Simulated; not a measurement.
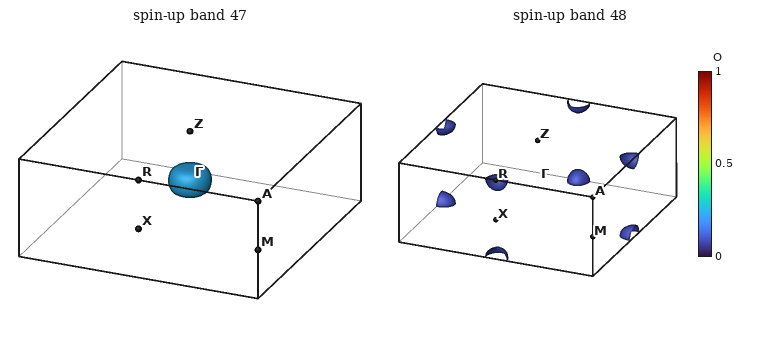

Fermi surface of EuBi$_{2}$IO$_{4}$ (space group P4/mmm, No. 123), coloured by the weight of the states on O (Voronoi cells).

These are results of DFT PBE, scalar-relativistic, plane waves, PAW; levels and slopes on a dense k mesh at the converged density, not measurements. Collinear spin polarisation. k mesh for the levels: 28×28×12. Unrelaxed database geometry (residual pressure 4 GPa).

Question: How much O character do the sheets have, and what else?

Answer: Spin-up band 47: Eu (73 %) and O (24 %). Spin-up band 48: Eu (89 %) and O (8 %).

The f electrons are treated as band states by a semilocal functional, which places them too near the Fermi level in most such compounds. No Hubbard term was used, so a compound that is really a magnetic or Mott insulator can come out metallic. Semilocal functionals overstate band overlaps, so a small overlap like this can be a small gap in truth. The run ends with a net moment of 6.0 μB a cell, the order reached from its starting moments, not necessarily the lowest. Spin-orbit coupling is left out; with Eu, Bi and I it can split, shift or remove sheets. Spin-up band 47 and spin-up band 48 end within 0.03 eV of the Fermi level, so pockets and density of states there aren't settled.

Run time: the run behind this (8 atoms in its input) took 13 min (wall time) on 2 threads of Arm Neoverse N1, with a peak memory of 4.7 GiB. Launch command: `dft run input.yaml --threads 2 --pin off --max-ram 5120MiB --backend cpu --events-out ev --progress --plain --runs-dir out`. The host was shared, so the time is rough. The program was a development build.
